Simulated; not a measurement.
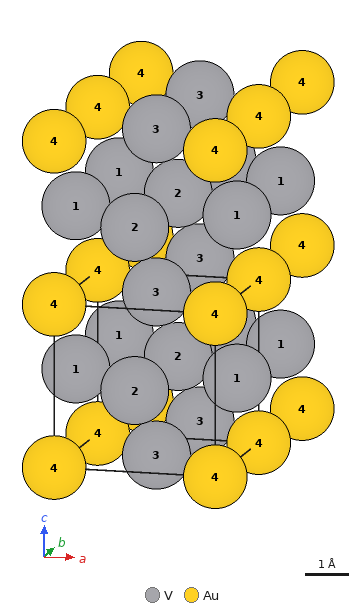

The starting point is a symmetric starting cell of V$_{3}$Au (made from another compound by putting Au in place of Pt). A spheres-only model of the cell of the calculation, repeated 1 × 2 × 2 with one cell outlined, seen slightly off an axis.

Computed with DFT PBEsol, scalar-relativistic, plane waves, PAW. (plane-wave cutoff 420 eV; k-point mesh 10 × 10 × 10; occupations gaussian; smearing width 0.1 eV; collinear spin)

The variant: All lengths are scaled by +3.0 % (volume +9.4 %), the atoms keeping their fractional coordinates. No relaxation follows. The starting cell wasn't computed here and needn't be at equilibrium, so the pressure needn't be due to the change alone.

Input
```yaml
crystal:
  lattice:
    - [4.03738146, 0.0, 0.0]
    - [0.0, 4.03738146, 0.0]
    - [0.0, 0.0, 4.03738146]
  atoms:
    - { symbol: V, position: [0.0, 0.5, 0.5], spin: 0.5 }
    - { symbol: V, position: [0.5, 0.0, 0.5], spin: 0.5 }
    - { symbol: V, position: [0.5, 0.5, 0.0], spin: 0.5 }
    - { symbol: Au, position: [0.0, 0.0, 0.0] }
basis:
  ecutwfc: 420
kpoints:
  mp_grid: { grid: [10, 10, 10] }
hamiltonian:
  xc: pbesol
scf:
  occupations: { method: gaussian, width: 0.1 }
output:
  forces: true
  stress: true
  eigenvalues: true
  populations: true
magnetization:
  spin_polarized: true
```

### Predict the response.

Among the bonded contacts that change: Au–V 2.770 → 2.855 Å, V–V 2.770 → 2.855 Å. The space group stays Pm-3m (No. 221). The pressure is −23.0 GPa (not all of it need come from the change, since the unchanged cell can be under pressure at this level too). All forces vanish by symmetry.

The changed structure in the same view:

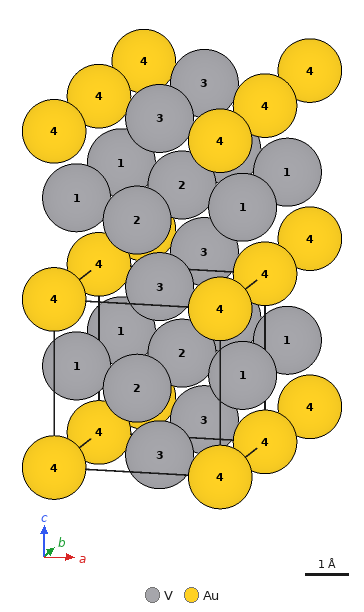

Cost: the PBEsol single point behind this (4 atoms in its input) took 26 s of wall time on one thread (processor not recorded). The program was a development build.
